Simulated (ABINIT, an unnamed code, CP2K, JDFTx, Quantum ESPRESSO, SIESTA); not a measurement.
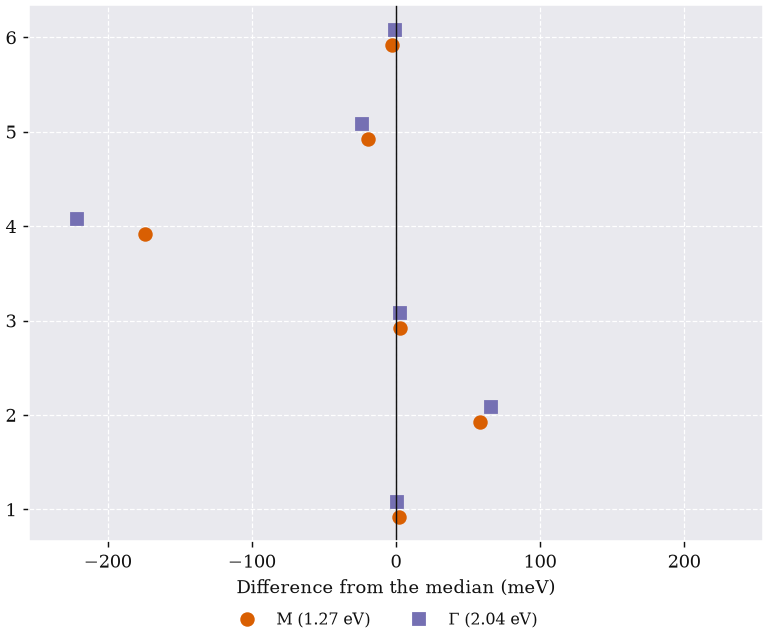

Lowest conduction level at each named k point, counted from the valence-band top at Γ, for HfS2, space group P1, 3 atoms in the cell, atoms moved at random, drawn with an rms of 0.05 Å; a = 3.64 Å, b = 3.64 Å, c = 6.06 Å, α = 90.00°, β = 90.00°, γ = 120.00°. Six programs ran PBE (no spin polarisation, no spin-orbit coupling) on the same cell and 8×8×5 k mesh. The plot shows each result less the median of the plane-wave runs, which the legend gives. In reduced coordinates of the cell that was run, M is (0.5, 0, 0). The smallest gap over all k points computed is less than these values: 1.13 eV in the unnamed code, from the valence top at Γ to the conduction bottom at a point off the named ones.

### The programs are ABINIT, the unnamed code, CP2K, JDFTx, Quantum ESPRESSO and SIESTA. Which number lies farthest out, and which program is it likely to be?

Number 4, off by −221 meV at Γ; it is SIESTA (local basis). The numbers: 1 Quantum ESPRESSO; 2 CP2K; 3 JDFTx; 4 SIESTA; 5 the unnamed code; 6 ABINIT.

The plane-wave programs (unnamed code, ABINIT, Quantum ESPRESSO and JDFTx) agree within 27 meV at these points; their potentials differ as well, also in the shells treated as valence. SIESTA departs by up to −221 meV (at Γ) and CP2K departs by up to +66 meV (at Γ).

```
         program         kind  valence electrons  M (eV)  Γ (eV)
Quantum ESPRESSO  plane waves                 24   1.272   2.037
            CP2K  local basis                 24   1.328   2.102
           JDFTx  plane waves                 24   1.272   2.038
          SIESTA  local basis                 24   1.095   1.814
         unnamed  plane waves                 38   1.250   2.012
          ABINIT  plane waves                 24   1.267   2.035
```

Settings. SSSP 1.3 efficiency PBE, 816 eV cutoff, Fermi-Dirac smearing of 0.05 eV (Quantum ESPRESSO). POTENTIAL_UZH Hf GTH-PBE-q12, S GTH-PBE-q6; TZVP-MOLOPT-PBE-GTH basis, Fermi-Dirac smearing of 0.05 eV (CP2K). PseudoDojo-SR-PBE-0.5-standard, 789 eV cutoff, Fermi-Dirac smearing of 0.05 eV (JDFTx). PseudoDojo 0.4 standard (PBE files), DZP (energy shift 0.002 Ry) basis, Fermi-Dirac smearing of 0.05 eV (SIESTA). Unnamed-code PAW, 420 eV cutoff, Fermi-Dirac smearing of 0.05 eV (unnamed code). JTH PAW PBE v2.0, 544 eV cutoff, Fermi-Dirac smearing of 0.05 eV (ABINIT 10.8.3 (patched build)).

Spin-orbit coupling is left out, which matters for Hf. LDA, GGA and most meta-GGA functionals understate gaps. The cell is a database's computed one. SIESTA and CP2K: the basis of atomic orbitals isn't converged, which shifts gaps and empty levels.

Wall time of the runs with 3 atoms in the input: PBE single point in the unnamed code, 24 s. They ran on one thread of various Arm Neoverse and Intel Xeon processors. The hosts were shared with other jobs. The unnamed code was a development build. Quantum ESPRESSO was version 7.5.
